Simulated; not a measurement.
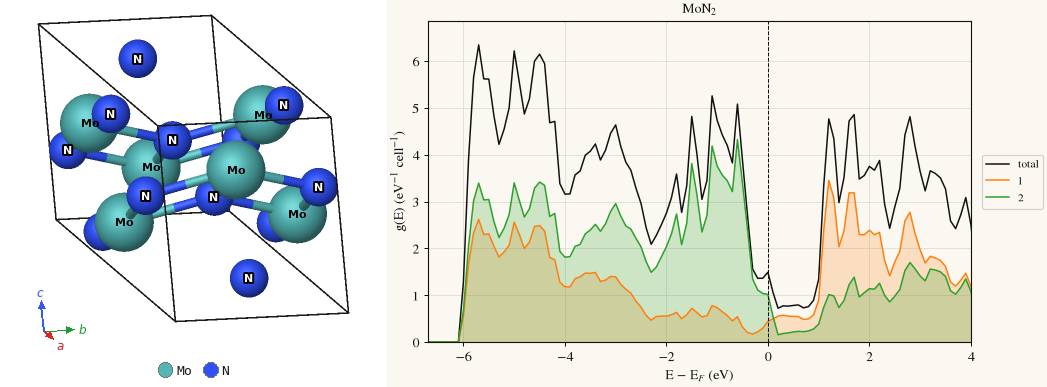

Density of states, beside the structure. Energies are counted from the Fermi level. The partial curves are projected on Löwdin-orthogonalised atomic shells.

Structure: MoN₂, space group C2/m, 6 atoms in the primitive cell; a = 5.68 Å, b = 5.68 Å, c = 4.19 Å, α = 110.97°, β = 110.97°, γ = 38.42°.

Level of theory: PBEsol, Mo d U = 5 eV, built-in PAW, no spin polarisation, no spin-orbit coupling, 8×8×7 k mesh in the self-consistent step, 420 eV cutoff, Fermi-Dirac smearing of 0.05 eV.

> Assign each number in the legend. The candidates: Mo d, N p.

1 is Mo d; 2 is N p.

> Metal or insulator, and how many states lie at the Fermi level?

It is a metal. The density of states at the Fermi level is about 1.2 per eV and cell (mean within 0.25 eV), or 0.2 per atom.

The density of states comes from the program's own step for it, whose mesh and broadening can differ from those of the self-consistent step. The PAW data sets were made with another functional. The cell is at −9 GPa in this functional. The cell comes from a database of computed structures, and whether it is the stable form of this composition wasn't checked.

The run behind this (6 atoms in its input) needed 44 s of wall time on 2 threads of Arm Neoverse V1, with a peak memory of 1.3 GiB. The command was `dft run input.yaml --threads 2 --pin off --max-ram 5632MiB --backend cpu --events-out ev --progress --plain --runs-dir out`. The host was shared, so the time is rough. The program was a development build.
